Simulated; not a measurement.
## Electronic structure of HfO2 in real space

```
Hf O
1.0
     0.00000    4.97560    0.00000
    -5.18110    0.00000    0.00000
     0.00000    0.00000    4.99611
Hf O
4 8
Direct
  0.72730 0.78165 0.73614
  0.27160 0.71713 0.27222
  0.27168 0.28287 0.77216
  0.72732 0.21835 0.23614
  0.90185 0.13377 0.76940
  0.09752 0.36802 0.18848
  0.09761 0.63200 0.68903
  0.90179 0.86624 0.26963
  0.45101 0.99308 0.01029
  0.55063 0.49007 0.49692
  0.55066 0.50998 0.99693
  0.45104 0.00673 0.51028
```

Space group Pc (the run itself found P1); a cell that goes back to a database of computed crystals (as listed there, or changed since), not necessarily the ambient phase.

Level of theory: DFT LDA, scalar-relativistic, plane waves, PAW.

Core electrons are frozen (PAW), and the valence fields are smoothed inside the atomic spheres.

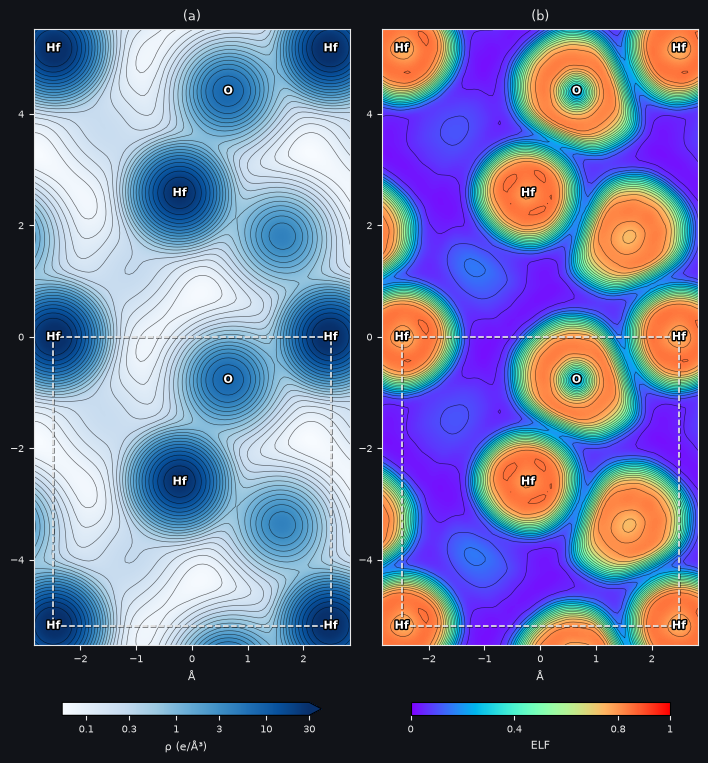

Figure 1. (a) valence pseudo-density; (b) electron localisation function on the (001) plane of the conventional cell.

Describe what can be read from this map.

Answer. The plane passes through Hf and O nuclei. Atoms just off the plane (O, 0.4 Å away) can leave unmarked features too. Hf–O (2.00 Å): the density is about 0.99 e/Å³ at the midpoint; the ELF peaks at about 0.85 in the valence shell of O, 0.6 Å from its nucleus, and drops to about 0.20 between the two atoms: no shared electron pair shows on this line. Hf–O (2.03 Å): the density is about 0.91 e/Å³ at the midpoint; the ELF peaks at about 0.85 in the valence shell of O, 0.6 Å from its nucleus, and drops to about 0.20 between the two atoms: no localised pair shows between them. Between the atoms the lowest density in this plane is 0.05 e/Å³. The features right at Hf lie inside the PAW spheres, where the map follows smoothed inner orbitals and isn't to be read closely.

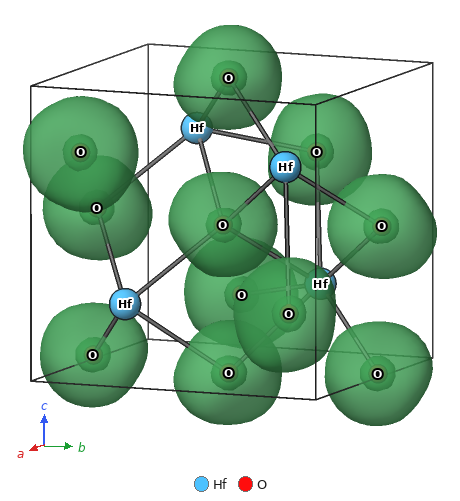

Figure 2. Isosurface of the ELF at 0.6 (green), seen slightly off an axis. Only the valence region is drawn (cores and ρ < 0.01 e/Å³ removed). Sticks mark near contacts.

Identify the bonds, lone pairs and shells in this picture.

Answer. The surface consists of eight regions wrapped around O (the valence shell of each), counted in one cell of 12 atoms. Any copies at cell faces, edges or corners count once.


 Hf–O (2.05 Å): the ELF peaks at about 0.85 in the valence shell of O, 0.6 Å from its nucleus, and drops to about 0.20 between the two atoms (no shared electron pair shows on this line).

Does the calculation make it a metal, or give it a gap?

Answer. It is gapped, with a Kohn–Sham gap of 4.1 eV on the k-point mesh, an upper bound to the gap of this method.

Time and hardware: the LDA single point behind this (12 atoms in its input) took 24 s of wall time on 4 threads of Intel Xeon Platinum 8375C (Ice Lake), with a peak memory of 1.1 GiB. Launch command: `dft run input.yaml --threads 4 --pin off --max-ram 8192MiB --backend cpu --events-out ev --progress --plain --runs-dir out`. The host was shared with other jobs. The program was a development build.
